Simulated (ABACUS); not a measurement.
**AgCl: 7 runs along one coordinate**

System: AgCl (Fm-3m, 2 atoms in the cell).
Method: Kohn-Sham DFT of a periodic cell, PBEsol, PseudoDojo NC SR 0.4.1 PBEsol standard, no spin polarisation (ABACUS 3.10.1).

The 7 runs differ only in the geometry, by an even scaling of the cell at fixed fractional positions. The structure derives from an entry of the Crystallography Open Database.

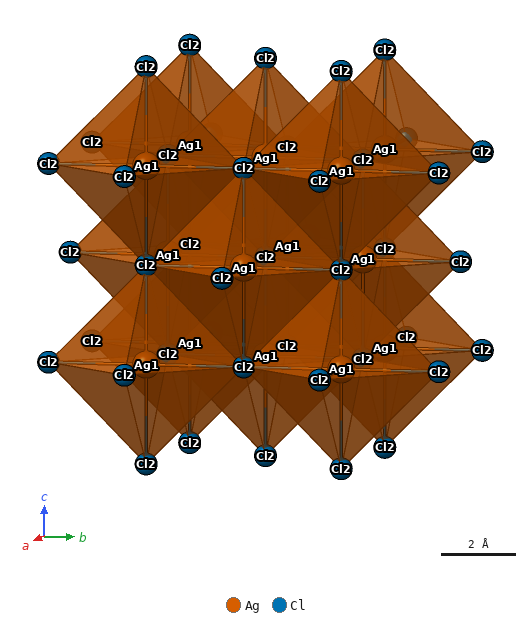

Figure 1. The structure of run 4 (polyhedral view of the cell 4 times as large as that of the calculation, set on its symmetry axes, seen slightly off an axis; polyhedra are completed across the faces of the cell; atoms are numbered from 1 in the order of the input). An atom can appear more than once, as a periodic image.

**Input file of run 4**
```
INPUT_PARAMETERS
suffix              AgCl
calculation         scf
basis_type          pw
pseudo_dir          ./
symmetry            1
dft_functional      pbesol
ecutwfc             82
pseudo_rcut         7
nspin               1
nbands              17
ks_solver           dav
smearing_method     fd
smearing_sigma      0.00367493
scf_thr             1e-08
scf_nmax            100
mixing_type         broyden
mixing_beta         0.7
cal_force           1
cal_stress          1
kpar                4
```

**File STRU of run 4**
```
ATOMIC_SPECIES
Ag 107.8682 Ag.upf
Cl 35.4500 Cl.upf

LATTICE_CONSTANT
1.8897261246

LATTICE_VECTORS
0.0000000000 2.7350000000 2.7350000000
2.7350000000 0.0000000000 2.7350000000
2.7350000000 2.7350000000 0.0000000000

ATOMIC_POSITIONS
Direct

Ag
0.0
1
0.0000000000 0.0000000000 0.0000000000 1 1 1

Cl
0.0
1
0.5000000000 0.5000000000 0.5000000000 1 1 1
```

**File KPT of run 4**
```
K_POINTS
0
Gamma
8 8 8 0 0 0
```

Command:
```bash
OMP_NUM_THREADS=1 mpirun -np 4 abacus > log
```

Run 6 differs from it as follows:
```diff
-0.0000000000 2.7350000000 2.7350000000
-2.7350000000 0.0000000000 2.7350000000
-2.7350000000 2.7350000000 0.0000000000
+0.0000000000 2.7709909694 2.7709909694
+2.7709909694 0.0000000000 2.7709909694
+2.7709909694 2.7709909694 0.0000000000
```

**Results, with one run withheld**

| run | volume per atom (Å³) | free energy per atom, from the lowest run given (meV) | pressure (GPa) | gap on the mesh (eV) |
| --- | --- | --- | --- | --- |
| 1 | 19.231 | 9.07 | 3.12 | 0.73 |
| 2 | 19.640 | 2.79 | 1.67 | 0.73 |
| 3 | 20.049 | 0.00 | 0.38 | 0.73 |
| 4 | 20.458 | 0.30 | −0.75 | 0.73 |
| 5 | 20.868 | 3.31 | −1.75 | 0.73 |
| 6 | 21.277 | ? | ? | ? |
| 7 | 21.686 | 16.22 | −3.40 | 0.74 |

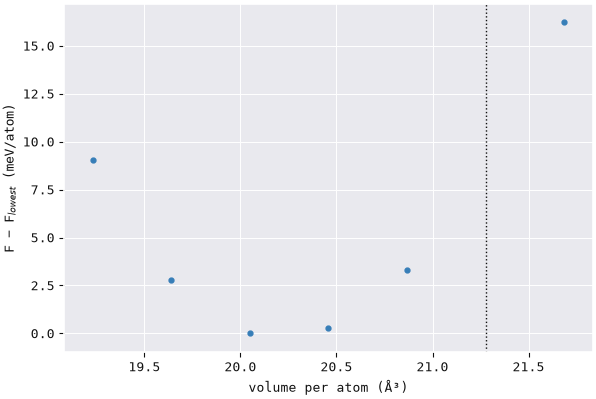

Figure 2. Free energy per atom of the runs given; the dotted line marks run 6.

What should run 6 give?

A cubic polynomial in V^(−2/3) (the Birch–Murnaghan form), fitted to the 6 runs given, misses them by under 0.01 meV per atom. With x = V^(−2/3) − 0.13440 Å⁻², it reads F = −0.16478 − 333.94 x + 4.401e+05 x² + 2.0486e+06 x³ (meV per atom). At run 6 it gives 8.71 meV per atom, and the run itself gives 8.71. The slope of the fit gives a pressure −dF/dV of −2.55 GPa there, and the run prints −2.63 GPa. The two needn't agree exactly: the fit is approximate, and the printed stress carries an error of its own. The fit has its minimum at 20.210 Å³ per atom, where V d²F/dV² gives 56.6 GPa: the bulk modulus at this level, since symmetry fixes the shape and the positions.

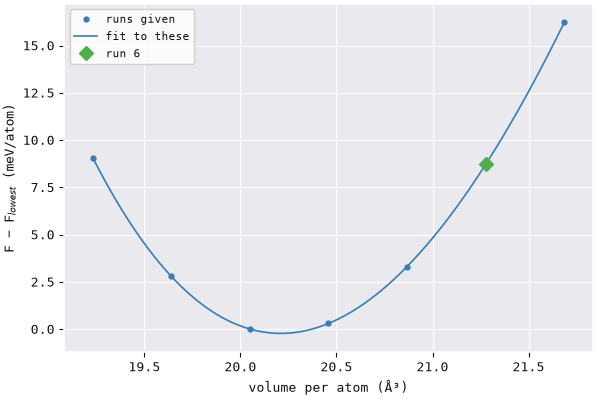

Figure 3. The fit and the withheld run.

**Some lines of the output (run 6)**
```
[...]
                          Volume (Bohr^3) = 287.165
                             Volume (A^3) = 42.5535
 E_Fermi        0.6323809215         8.6039838386
 E_Fermi        0.6211326504         8.4509432595
 E_Fermi        0.6271350964         8.5326107265
 E_Fermi        0.6251606396         8.5057468635
 E_Fermi        0.6258375019         8.5149560474
 E_Fermi        0.6259265884         8.5161681315
 E_KS(sigma->0) -342.5673463416      -4660.8678589855
 E_Fermi        0.6259418524         8.5163758100
 final etot is -4660.8678642 eV
 EFERMI = 8.51637581 eV
 TOTAL-PRESSURE: -26.260351 KBAR
 !FINAL_ETOT_IS -4660.8678641852766305 eV
```

Run times: 7 timed runs behind this (PBEsol equation of state; inputs of 2 atoms) took 7.1 to 8.8 s of wall time each (median 8.3 s), on 4 MPI ranks of Intel Xeon Platinum 8488C (Sapphire Rapids). The hosts were shared, so the times are rough.
